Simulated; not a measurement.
## Al$_{3}$Ni$_{2}$: a changed input and its effect

System: Al$_{3}$Ni$_{2}$ (P-3m1, 5 atoms in the cell).
Method of run 1: DFT PBE, scalar-relativistic, plane waves, PAW, no spin polarisation.

The structure derives from a Materials Project entry. Text and figures count atoms from 1; the logs count them from 0 in places.

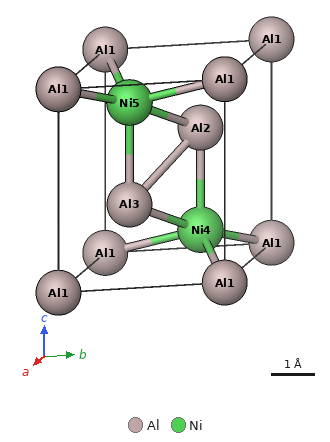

The structure as given in the input (ball-and-stick view of the cell of the calculation, seen slightly off an axis; atoms are numbered from 1 in the order of the input).

The input, run 1:
```yaml
crystal:
  lattice:
    - [3.9941957288, 0.0, 0.0]
    - [-1.9970978644, 3.4590749688, 0.0]
    - [0.0, 0.0, 4.880862]
  atoms:
    - { symbol: Al, position: [0.0, 0.0, 0.0] }
    - { symbol: Al, position: [0.33333333, 0.66666667, 0.648083] }
    - { symbol: Al, position: [0.66666667, 0.33333333, 0.351917] }
    - { symbol: Ni, position: [0.33333333, 0.66666667, 0.146572] }
    - { symbol: Ni, position: [0.66666667, 0.33333333, 0.853428] }
basis:
  ecutwfc: 420
kpoints:
  mp_grid: { grid: [12, 12, 8] }
hamiltonian:
  xc: pbe
scf:
  occupations: { method: gaussian, width: 0.1 }
output:
  forces: true
  stress: true
  eigenvalues: true
  populations: true
```

Launched with:
```bash
dft run input.yaml --threads 1 --pin off --max-ram 2560MiB --backend cpu --events-out ev --progress --plain --runs-dir out
```

Hardware: 1 thread of Arm Neoverse V1, 24 GiB of memory available, shared host.

Output, shortened to warnings, some set-up lines, iterations and results (run 1):
```
Basis set: ecut = 420 eV, 1337 PW (Γ), exchange–correlation on 54×54×72 points (8 copies of the dense FFT grid, shifted against one another)
Symmetry: 12 space group operations
k-points: 131 of 1152
Initial density: superposition of atomic densities (neutral atoms: chi_scale 0, normalization atom), corrected by the library's trained network
[...]
SCF iter   1: F=—  HF=-13294.991668 eV  |F-HF|=—  |Δ(HF+E_count)|=         —  Δρ=1.88e-3  dr2=2.48e-3  ethr=1.77e-3  ⟨swp⟩=6.1  Hψ=16497  notcnv=0
SCF iter   2: F=—  HF=-13294.991326 eV  |F-HF|=—  |Δ(HF+E_count)|=   3.42e-4  Δρ=1.23e-3  dr2=1.11e-3  ethr=5.52e-6  ⟨swp⟩=2.0  Hψ=6993  notcnv=0
SCF iter   3: F=—  HF=-13294.991236 eV  |F-HF|=—  |Δ(HF+E_count)|=   8.97e-5  Δρ=8.99e-4  dr2=4.22e-4  ethr=2.48e-6  ⟨swp⟩=2.0  Hψ=5188  notcnv=0
SCF iter   4: F=—  HF=-13294.991182 eV  |F-HF|=—  |Δ(HF+E_count)|=   5.44e-5  Δρ=3.93e-4  dr2=7.50e-5  ethr=9.38e-7  ⟨swp⟩=1.3  Hψ=3845  notcnv=0
SCF iter   5: F=—  HF=-13294.990993 eV  |F-HF|=—  |Δ(HF+E_count)|=   1.88e-4  Δρ=8.79e-5  dr2=4.83e-6  ethr=1.67e-7  ⟨swp⟩=1.4  Hψ=4083  notcnv=0
SCF iter   6: F=—  HF=-13294.990993 eV  |F-HF|=—  |Δ(HF+E_count)|=   4.31e-7  Δρ=8.61e-6  dr2=1.02e-7  ethr=1.07e-8  ⟨swp⟩=1.5  Hψ=4005  notcnv=0
SCF iter   7: F=-13294.990993 eV  HF=-13294.990993 eV  |F-HF|=4.03e-8  |Δ(HF+E_count)|=  5.82e-11  Δρ=9.82e-6  dr2=4.52e-8  ethr=2.22e-10  ⟨swp⟩=7.4  Hψ=15972  notcnv=0
SCF 1 converged in 7 iterations: F = -13294.990993 eV  dr2 = 4.52e-8
SCF converged after 7 iterations
Free energy (F): -13294.990993 eV
Harris-Foulkes:  -13294.990993 eV  (|F-HF|=4.03e-8)
Internal energy: -13294.984331 eV  (E = F + TS)
E sigma→0 (E₀):  -13294.987662 eV
Entropy (-TS):   -0.006662 eV (-1.332 meV/atom)
Fermi energy:    11.412184 eV
--- Per-component energies (eV) ---
  E_band       = -758.949227
  E_kinetic    = 644.672288
  E_local      = -10234.805633  (includes V_loc(G=0)·N_el)
  E_nonlocal   = 1299.325977
  E_hartree    = 4453.609149
  E_xc         = -293.211782
  E_vxc        = -311.433430  (∫ρ·V_xc dr)
  E_paw        = -4662.829043  (= ΣΔE_a)
  E_vpaw       = -1063.950109  (= ΣTr[D̂ρ^β])
  E_aug_tail   = 0.001048  (compensation charges beyond the density's cutoff)
  E_ewald      = -4501.746336
  E_smearing   = -0.006662  (= −TS)
  E_closure    = -0.000000  (closes the sum)
  Σ components = -13294.990993   (vs F -13294.990993, Δ=0.00e0)
--- Forces (eV/Å), atoms counted from 1 ---
  atom   1  Al    -0.00000000     0.00000000     0.00000000
  atom   2  Al     0.00000000     0.00000000    -0.06778977
  atom   3  Al     0.00000000    -0.00000000     0.06778977
  atom   4  Ni     0.00000000    -0.00000000     0.05183856
  atom   5  Ni    -0.00000000     0.00000000    -0.05183856
  max |Σ_I F_I| component: 1.39e-17 eV/Å
--- Stress (GPa, compression-positive) ---
        4.643439      -0.000000       0.000000
       -0.000000       4.643439      -0.000000
        0.000000       0.000000       3.139392
  P = ⅓ Tr σ = 4.1421 GPa (41.421 kbar)
--- Löwdin populations: 5 sites ---
  site symbol       q [e]
     0     Al      3.2117
     1     Al      3.1717
     2     Al      3.1717
     3     Ni     17.5336
     4     Ni     17.5336
  spilling = 0.008394 (of n_electrons = 45.000000)
```

For run 2 the input was changed thus:
```diff
-    - [3.9941957288, 0.0, 0.0]
-    - [-1.9970978644, 3.4590749688, 0.0]
-    - [0.0, 0.0, 4.880862]
+    - [3.8684326595, 0.0, 0.0]
+    - [-1.9342163298, 3.3501609559, 0.0]
+    - [0.0, 0.0, 4.7145047274]
-    - { symbol: Al, position: [0.33333333, 0.66666667, 0.648083] }
-    - { symbol: Al, position: [0.66666667, 0.33333333, 0.351917] }
-    - { symbol: Ni, position: [0.33333333, 0.66666667, 0.146572] }
-    - { symbol: Ni, position: [0.66666667, 0.33333333, 0.853428] }
+    - { symbol: Al, position: [0.3333333333, 0.6666666667, 0.645548109] }
+    - { symbol: Al, position: [0.6666666667, 0.3333333333, 0.354451891] }
+    - { symbol: Ni, position: [0.3333333333, 0.6666666667, 0.1479517678] }
+    - { symbol: Ni, position: [0.6666666667, 0.3333333333, 0.8520482322] }
-  ecutwfc: 420
+  ecutwfc: "700 eV"
-  populations: true
```

How does run 2 compare with run 1?

With the same functional and potentials, run 2 lies 97.1 meV per atom higher (other lines of the input change too). The pressure goes from 4.14 to 22.26 GPa. The largest force goes from 0.068 to 0.001 eV/Å. The volume per atom goes from 13.49 to 12.22 Å³. The number of SCF iterations is the same. The plane waves at Γ go from 1337 to 2571. On the same kind of shared host run 2 took about 2.1 times as long.

Output, shortened to warnings, some set-up lines, iterations and results (run 2):
```
Basis set: ecut = 700 eV, 2571 PW (Γ), exchange–correlation on 72×72×90 points (8 copies of the dense FFT grid, shifted against one another)
Symmetry: 12 space group operations
k-points: 131 of 1152
Initial density: superposition of atomic densities (neutral atoms: chi_scale 0, normalization atom), corrected by the library's trained network
[...]
SCF iter   1: F=—  HF=-13294.508520 eV  |F-HF|=—  |Δ(HF+E_count)|=         —  Δρ=4.88e-3  dr2=1.05e-2  ethr=1.77e-3  ⟨swp⟩=6.7  Hψ=17696  notcnv=0
SCF iter   2: F=—  HF=-13294.506070 eV  |F-HF|=—  |Δ(HF+E_count)|=   2.45e-3  Δρ=1.75e-3  dr2=2.00e-3  ethr=2.32e-5  ⟨swp⟩=2.3  Hψ=7266  notcnv=0  defer=1
SCF iter   3: F=—  HF=-13294.505755 eV  |F-HF|=—  |Δ(HF+E_count)|=   3.15e-4  Δρ=4.94e-4  dr2=2.41e-4  ethr=4.45e-6  ⟨swp⟩=2.3  Hψ=5223  notcnv=0  defer=1
SCF iter   4: F=—  HF=-13294.505713 eV  |F-HF|=—  |Δ(HF+E_count)|=   4.17e-5  Δρ=1.87e-4  dr2=2.38e-5  ethr=5.35e-7  ⟨swp⟩=2.0  Hψ=5184  notcnv=0  defer=1
SCF iter   5: F=—  HF=-13294.505694 eV  |F-HF|=—  |Δ(HF+E_count)|=   1.93e-5  Δρ=3.89e-5  dr2=7.66e-7  ethr=5.29e-8  ⟨swp⟩=2.5  Hψ=5609  notcnv=0  defer=1
SCF iter   6: F=—  HF=-13294.505694 eV  |F-HF|=—  |Δ(HF+E_count)|=   9.19e-8  Δρ=1.57e-5  dr2=1.63e-7  ethr=2.22e-10  ⟨swp⟩=9.1  Hψ=21035  notcnv=0
SCF iter   7: F=-13294.505694 eV  HF=-13294.505694 eV  |F-HF|=1.03e-8  |Δ(HF+E_count)|=   3.11e-8  Δρ=5.86e-6  dr2=2.60e-8  ethr=2.22e-10  ⟨swp⟩=4.5  Hψ=13322  notcnv=0
SCF 1 converged in 7 iterations: F = -13294.505694 eV  dr2 = 2.60e-8
SCF converged after 7 iterations
Free energy (F): -13294.505694 eV
Harris-Foulkes:  -13294.505694 eV  (|F-HF|=1.03e-8)
Internal energy: -13294.499625 eV  (E = F + TS)
E sigma→0 (E₀):  -13294.502659 eV
Entropy (-TS):   -0.006069 eV (-1.214 meV/atom)
Fermi energy:    12.891463 eV
--- Per-component energies (eV) ---
  E_band       = -704.534977
  E_kinetic    = 654.234102
  E_local      = -9972.084245  (includes V_loc(G=0)·N_el)
  E_nonlocal   = 1299.450483
  E_hartree    = 4346.671748
  E_xc         = -297.396575
  E_vxc        = -316.930724  (∫ρ·V_xc dr)
  E_paw        = -4662.480509  (= ΣΔE_a)
  E_vpaw       = -1062.532865  (= ΣTr[D̂ρ^β])
  E_aug_tail   = 0.000223  (compensation charges beyond the density's cutoff)
  E_ewald      = -4662.894852
  E_smearing   = -0.006069  (= −TS)
  E_closure    = -0.000000  (closes the sum)
  Σ components = -13294.505694   (vs F -13294.505694, Δ=0.00e0)
--- Forces (eV/Å), atoms counted from 1 ---
  atom   1  Al     0.00000000     0.00000000     0.00000000
  atom   2  Al     0.00000000     0.00000000     0.00145569
  atom   3  Al    -0.00000000    -0.00000000    -0.00145569
  atom   4  Ni     0.00000000    -0.00000000     0.00093507
  atom   5  Ni    -0.00000000     0.00000000    -0.00093507
  max |Σ_I F_I| component: 1.39e-17 eV/Å
--- Stress (GPa, compression-positive) ---
       22.258549      -0.000000      -0.000000
       -0.000000      22.258549      -0.000000
       -0.000000      -0.000000      22.274590
  P = ⅓ Tr σ = 22.2639 GPa (222.639 kbar)
```

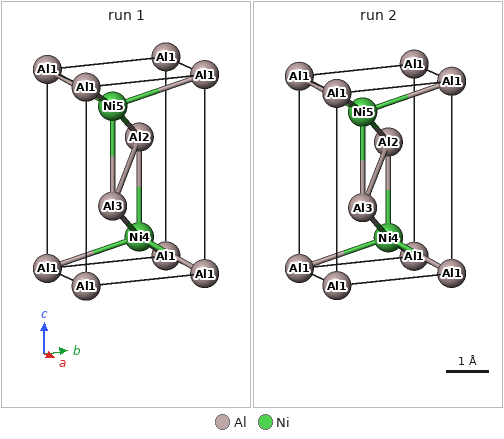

The two input geometries at one scale (ball-and-stick view of the cell of the calculation, seen slightly off an axis). The largest moves relative to the cell, 0.012 Å, are those of Al2 and Al3. By element the largest moves are Al 0.012 Å, Ni 0.007 Å. (The mean shift of all atoms is removed.) Cell: a = b 3.994 → 3.868 Å (−3.1 %), c 4.881 → 4.715 Å (−3.4 %). Volume −9.4 %. Among the contacts that change: Al2–Ni4 2.448 → 2.346 Å, Al2–Al3 2.722 → 2.621 Å, Ni4–Ni5 2.714 → 2.633 Å, Al2–Ni5 2.514 → 2.436 Å.

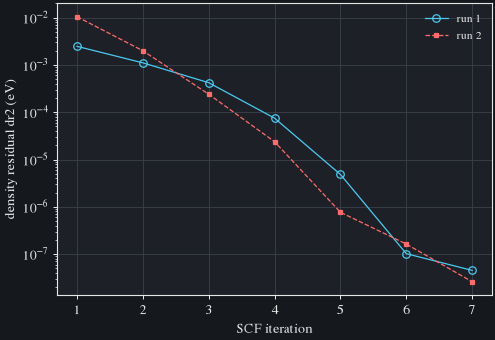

Convergence of the two runs: density residual dr2 against the SCF iteration. Run 1 takes 7 iterations in all, and run 2 takes 7.

The two runs side by side:

| quantity | run 1 | run 2 |
| --- | --- | --- |
| outcome | converged | converged |
| free energy per atom (eV) | −2658.9982 | −2658.9011 |
| energy per atom, smearing taken to zero (eV) | −2658.9975 | −2658.9005 |
| gap on the mesh (eV) | 0.00 | 0.00 |
| pressure (GPa) | 4.14 | 22.26 |
| volume per atom (Å³) | 13.49 | 12.22 |
| largest force (eV/Å) | 0.068 | 0.001 |
| SCF iterations | 7 | 7 |
| irreducible k-points | 131 | 131 |
| plane waves at Γ | 1337 | 2571 |
| wall time (shared host) | 15 s | 32 s |

For both runs: The run has no spin polarisation, so a magnetic state may lie lower. For run 2: The cell is under a pressure of 22 GPa at this level, so it is not at its volume of zero pressure.
